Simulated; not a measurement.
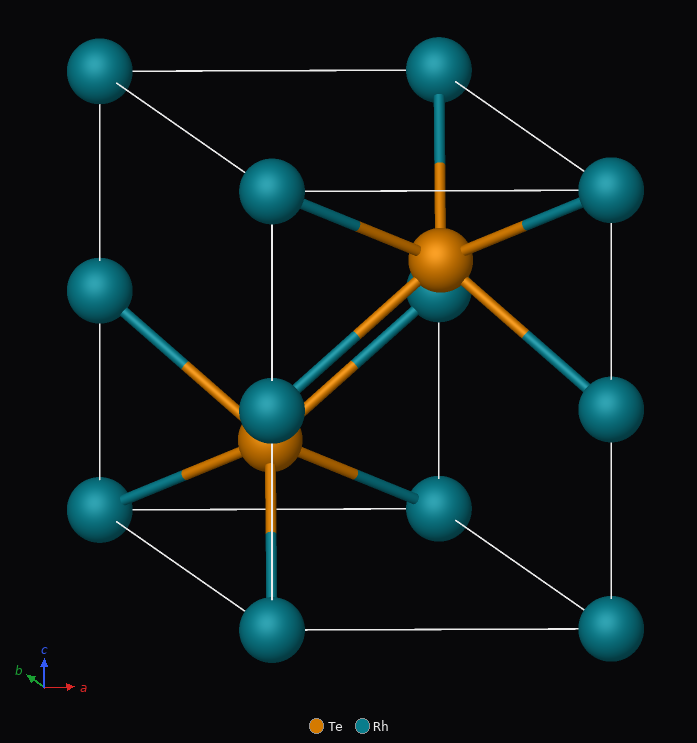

The figure gives a ball-and-stick picture of the atoms, viewed from a general direction. Lines trace the edges of the conventional unit cell.

The lattice constants are a = 3.99 Å, b = 3.99 Å, c = 5.66 Å, α = 90.00°, β = 90.00°, γ = 120.00°.

Q: Count the atoms and give the formula.

A: TeRh. The cell holds 2 Te, 2 Rh, counting shared atoms by their share.

Q: Identify the space group.

A: P6_3/mmc (No. 194), with Te on 2c and Rh on 2a.

Q: What is the coordination of Te?

A: Six Rh in a distorted trigonal prismatic arrangement at about 2.7 Å.

Q: How far does the bonding extend?

A: The bonds build a three-dimensional framework.

Its origin is a structure as deposited in the Crystallography Open Database. Earlier steps of the study may have refined or changed the cell and positions. A calculation with the program used it as input.

Cost: the PBEsol single point behind this (4 atoms in its input) took 7 min (wall time) on 4 threads of Arm Neoverse V1, with a peak memory of 1.2 GiB. The host was shared, and the program was a development build.
